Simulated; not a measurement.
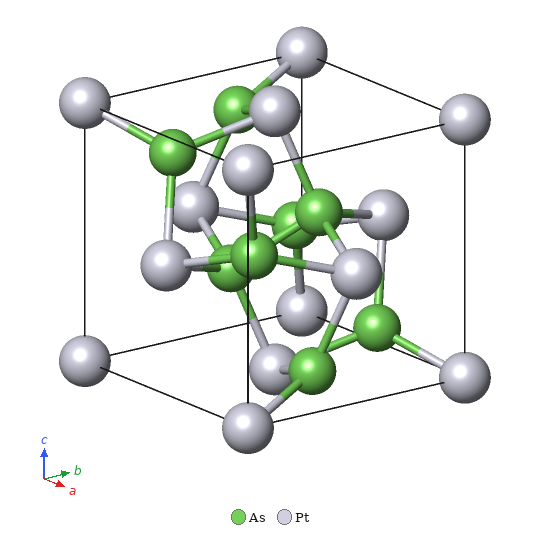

A ball-and-stick rendering, viewed from a general direction. One conventional unit cell is outlined, and atoms on its boundary appear in each equivalent place.

As2Pt, space group Pa-3 (No. 205), a = 6.01 Å, b = 6.01 Å, c = 6.01 Å, α = 90.00°, β = 90.00°, γ = 90.00°.

Results below were computed with DFT, PBE, plane waves, PAW; the settings were wavefunction cutoff 420 eV, a 4×4×4 k-point grid, Fermi-Dirac smearing of 0.02 eV, no spin polarisation.

Question: Does it come out as a metal, or with a gap?

Answer: A semiconductor at this level, with a gap of 0.18 eV, indirect; the smallest direct gap is 0.92 eV.

Question: Would the cell expand or shrink if it could?

Answer: The computed pressure is 3.6 GPa (compressed: it would expand).

The initial geometry was a structure as deposited in the Crystallography Open Database. Earlier steps of the study may have refined or changed the cell and positions. The program was used for an electronic-structure calculation on it.

Run time: the PBE band structure behind this (12 atoms in its input) took 12 s of wall time on 4 threads of Arm Neoverse V2, with a peak memory of 1.2 GiB. Command: `dft run input.yaml --threads 4 --pin off --max-ram 7372MiB --backend cpu --events-out ev --progress --plain --runs-dir out`. The host was shared, and the program was a development build.
